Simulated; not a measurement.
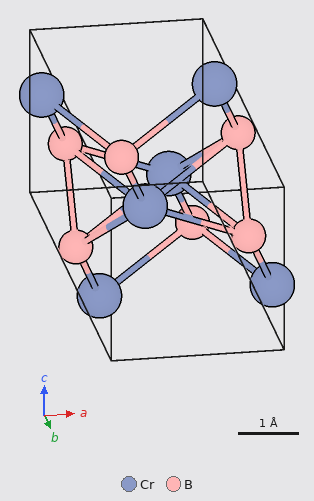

Phonons of a crystal of CrB, space group Cmcm (No. 63), at the zone centre. A ball-and-stick model of the conventional cell (2 times the calculation's cell), seen from a free direction. Lengths and directions refer to the drawn axes.

The calculation used an electronic-structure code, DFT PBE, scalar-relativistic, plane waves, PAW. Set-up: plane-wave cutoff 420 eV; k-point mesh 16 × 16 × 16; occupations fermi dirac; smearing width 0.15 eV; no spin polarisation.

The frequencies depend somewhat on the k-mesh and the smearing.

> Give the spectrum at this point.

The calculation's cell holds 4 atoms, so there are 9 optical modes, in 9 levels. The optical modes span 2B₃g + 2B₁g + 2A_g + B₁u + B₂u + B₃u. No level is unstable.

```tsv
level	symmetry	frequency (cm⁻¹)	activity
1	B₃g	281	Raman-active
2	B₁g	283	Raman-active
3	A_g	349	Raman-active
4	B₁u	549	infrared-active
5	B₂u	566	infrared-active
6	B₁g	580	Raman-active
7	B₃u	621	infrared-active
8	A_g	682	Raman-active
9	B₃g	809	Raman-active
```

The crystal is a metal, so free carriers screen the infrared response.

The displacement patterns, 6 of the levels:

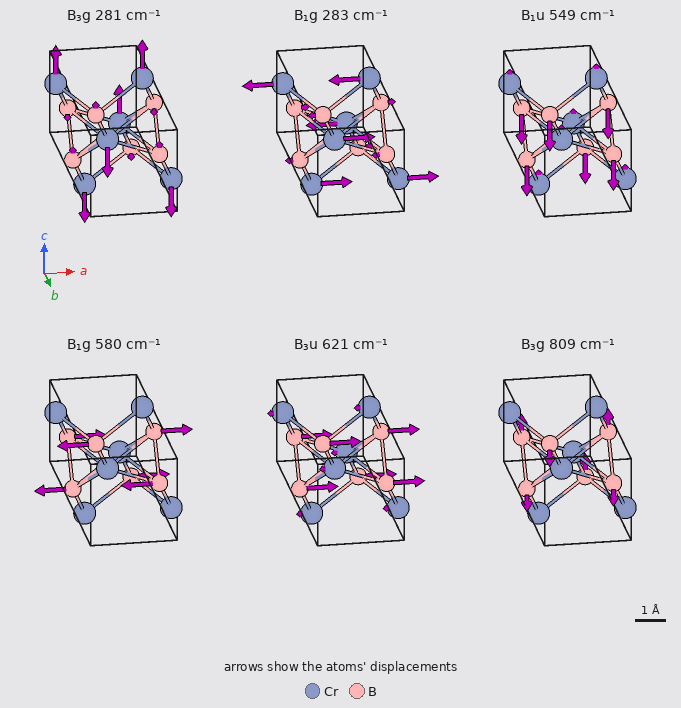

Limits of the set-up: an element that often carries a moment was run without spin polarisation.

Timing: the PBE phonon run behind this took 22 min on one thread of Intel Xeon at 2.5 GHz (Skylake/Cascade Lake), with a peak memory of 1.6 GiB. Launch command: `dft run input.yaml --threads 1 --pin off --max-ram 2560MiB --backend cpu --events-out ev --progress --plain --runs-dir out`. The host was shared with other jobs. The program was a development build.
